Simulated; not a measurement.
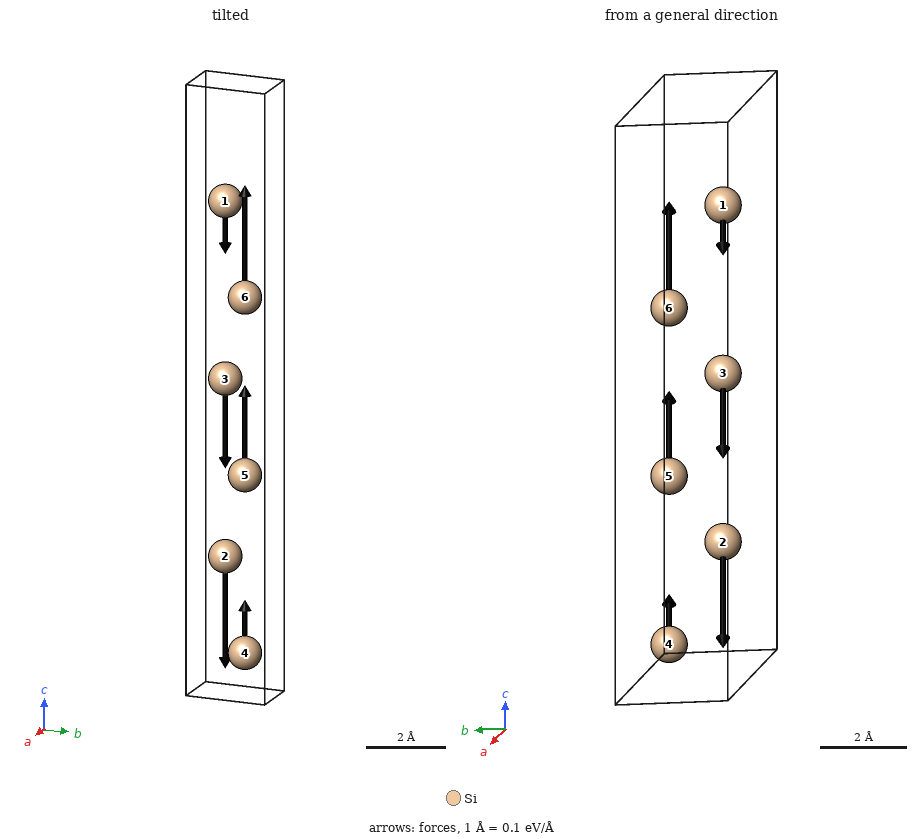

View slightly off an axis and from a general direction, drawn as a spheres-only model. The simulation cell is drawn as a box. The arrows are the computed forces on the atoms.

System: Si. Level of theory: DFT r2SCAN, scalar-relativistic, plane waves, PAW. Settings were a plane-wave cutoff of 500 eV, k-point mesh 25×25×5, Gaussian smearing of 0.15 eV, no spin polarisation.

**Are the atoms in equilibrium?**

No. The atoms still feel forces of up to about 0.25 eV/Å, far above a usual threshold of 0.01 to 0.03 eV/Å.

**Identify the atom with the maximum force.**

Si2 and Si6, about 0.25 eV/Å.

The structure comes from a structure listed in the Materials Project. The crystal was then opened or pressed together across a cut. An electronic-structure calculation with the program was run on it.

Cost: the r2SCAN single point behind this (6 atoms in its input) took 24 s on 2 threads of Intel Xeon 6975P-C (Granite Rapids), with a peak memory of 1 GiB. The host was shared, and the program was a development build.
